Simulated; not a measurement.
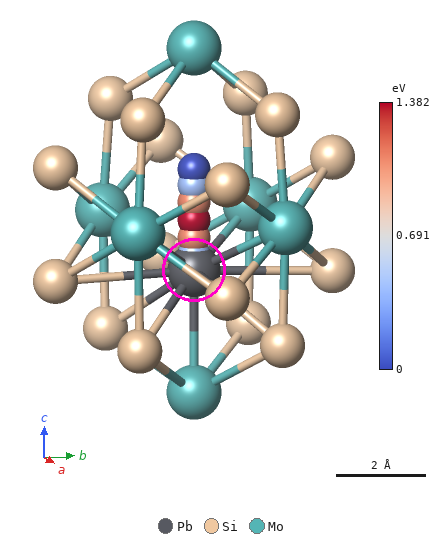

A search for the minimum-energy path of a defect cell of composition Si14Mo8Pb (23 atoms in the cell) by the nudged elastic band. Images are numbered from 0 (start) to 6 (end). The start is drawn whole; smaller spheres mark the moving atoms (Pb) in the later images, joined by lines and coloured by the energy of the image relative to the start. A ball-and-stick model of the atoms within 4.2 Å of the middle of the path, seen slightly off an axis. The moving atom is ringed, with any periodic copies. Bonds to atoms that aren't drawn are left out.

These are results of an electronic-structure code, DFT PBE, scalar-relativistic, plane waves, PAW, not measurements.

The input:
```yaml
crystal:
  lattice:
    - [6.4336947404, 0.0, 0.0]
    - [0.0, 6.4336947404, 0.0]
    - [0.0, 0.0, 7.8730199992]
  atoms:
    - { symbol: Pb, position: [0.0, 0.0, 0.3531058332] }
    - { symbol: Si, position: [0.5, 0.0, 0.3367880157] }
    - { symbol: Si, position: [0.0, 0.5, 0.3367880157] }
    - { symbol: Si, position: [0.2433577561, 0.2433577561, 0.8290781491] }
    - { symbol: Si, position: [0.5, 0.5, 0.3318019182] }
    - { symbol: Si, position: [0.7566422439, 0.2433577561, 0.8290781491] }
    - { symbol: Si, position: [0.2433577561, 0.7566422439, 0.8290781491] }
    - { symbol: Si, position: [0.7566422439, 0.7566422439, 0.8290781491] }
    - { symbol: Si, position: [0.5, 0.0, 0.666459113] }
    - { symbol: Si, position: [0.0, 0.5, 0.666459113] }
    - { symbol: Si, position: [0.2576228454, 0.2576228454, 0.1599859727] }
    - { symbol: Si, position: [0.5, 0.5, 0.6766103229] }
    - { symbol: Si, position: [0.7423771546, 0.2576228454, 0.1599859727] }
    - { symbol: Si, position: [0.2576228454, 0.7423771546, 0.1599859727] }
    - { symbol: Si, position: [0.7423771546, 0.7423771546, 0.1599859727] }
    - { symbol: Mo, position: [0.2661794248, 0.2661794248, 0.5032166093] }
    - { symbol: Mo, position: [0.7338205752, 0.2661794248, 0.5032166093] }
    - { symbol: Mo, position: [0.2661794248, 0.7338205752, 0.5032166093] }
    - { symbol: Mo, position: [0.5, 0.5, -0.0023947751] }
    - { symbol: Mo, position: [0.7338205752, 0.7338205752, 0.5032166093] }
    - { symbol: Mo, position: [0.0, 0.5, 0.0004860083] }
    - { symbol: Mo, position: [0.5, 0.0, 0.0004860083] }
    - { symbol: Mo, position: [0.0, 0.0, -0.0006133591] }
basis:
  ecutwfc: 420
  xc_grid: 2
kpoints:
  mp_grid: { grid: [4, 4, 3], shift: [0.5, 0.5, 0.0] }
hamiltonian:
  xc: pbe
scf:
  occupations: { method: gaussian, width: 0.1 }
output:
  forces: true
neb:
  images: 5
  f_tol: 0.05
  max_iterations: 70
  order_check: false
  final_atoms:
    - { symbol: Pb, position: [0.0, 0.0, 0.6468941827] }
    - { symbol: Si, position: [0.5, 0.0, 0.3335409012] }
    - { symbol: Si, position: [0.0, 0.5, 0.3335409012] }
    - { symbol: Si, position: [0.2576228531, 0.2576228531, 0.8400140423] }
    - { symbol: Si, position: [0.5, 0.5, 0.3233897227] }
    - { symbol: Si, position: [0.7423771469, 0.2576228531, 0.8400140423] }
    - { symbol: Si, position: [0.2576228531, 0.7423771469, 0.8400140423] }
    - { symbol: Si, position: [0.7423771469, 0.7423771469, 0.8400140423] }
    - { symbol: Si, position: [0.5, 0.0, 0.6632120162] }
    - { symbol: Si, position: [0.0, 0.5, 0.6632120162] }
    - { symbol: Si, position: [0.2433577818, 0.2433577818, 0.1709218564] }
    - { symbol: Si, position: [0.5, 0.5, 0.6681980134] }
    - { symbol: Si, position: [0.7566422182, 0.2433577818, 0.1709218564] }
    - { symbol: Si, position: [0.2433577818, 0.7566422182, 0.1709218564] }
    - { symbol: Si, position: [0.7566422182, 0.7566422182, 0.1709218564] }
    - { symbol: Mo, position: [0.2661794151, 0.2661794151, 0.4967833427] }
    - { symbol: Mo, position: [0.7338205849, 0.2661794151, 0.4967833427] }
    - { symbol: Mo, position: [0.2661794151, 0.7338205849, 0.4967833427] }
    - { symbol: Mo, position: [0.5, 0.5, 0.0023946673] }
    - { symbol: Mo, position: [0.7338205849, 0.7338205849, 0.4967833427] }
    - { symbol: Mo, position: [0.0, 0.5, -0.0004859524] }
    - { symbol: Mo, position: [0.5, 0.0, -0.0004859524] }
    - { symbol: Mo, position: [0.0, 0.0, 0.0006133793] }
```

Command:
```bash
dft run input.yaml --threads 4 --pin off --max-ram 10240MiB --backend cpu --events-out ev --progress --plain --runs-dir out
```

### What moves, how far, and at what cost in energy?

The Pb atom travels furthest, 2.31 Å from end to end, along +c, on a straight line. At the highest image its nearest neighbour (Mo) is 2.52 Å away, against 2.69 Å at the start, and the surrounding atoms stand up to 0.10 Å off the mean of their end positions. The barrier is about 1.38 eV in both directions, with image 3 at the top; the ends have the same energy. The band converged in 6 iterations, with a climbing image at the top.

Limits of the set-up: the periodic images lie only 6.4 Å apart, so the values are limited by the cell's size.

Timing: the PBE path search behind this (23 atoms in its input) took 14 min (wall time) on 4 threads of AMD EPYC 7R43 (Zen 3), with a peak memory of 4 GiB. The host was shared, and the program was a development build.
